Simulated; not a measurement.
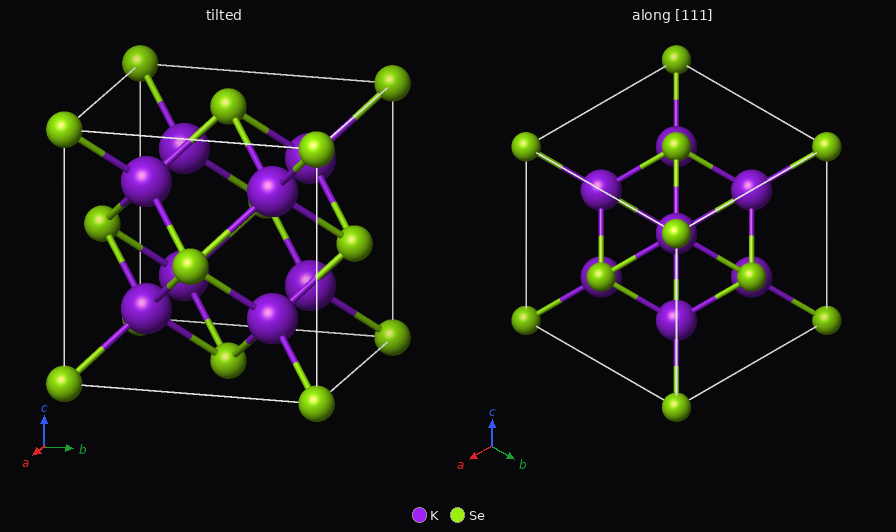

The image is a ball-and-stick drawing of a crystal, viewed slightly off an axis and along [111]. The wireframe shows the conventional unit cell.

Chemical formula K$_{2}$Se. The symmetry is that of Fm-3m (No. 225), on a face-centred cubic lattice. This arrangement goes by the name antifluorite. It has 12 atoms to the cell (8 K, 4 Se). Each K has four Se in a tetrahedral arrangement. Se bonds to eight K in a cubic arrangement. The bonds build a three-dimensional framework.

The model was built from a structure as deposited in the Crystallography Open Database. Earlier steps of the study may have refined or changed the cell and positions. A calculation with the program used it as input.

Cost: the r2SCAN0 single point behind this (3 atoms in its input) took 2.3 min of wall time on 2 threads of Arm Neoverse N1. The host was shared, and the program was a development build.
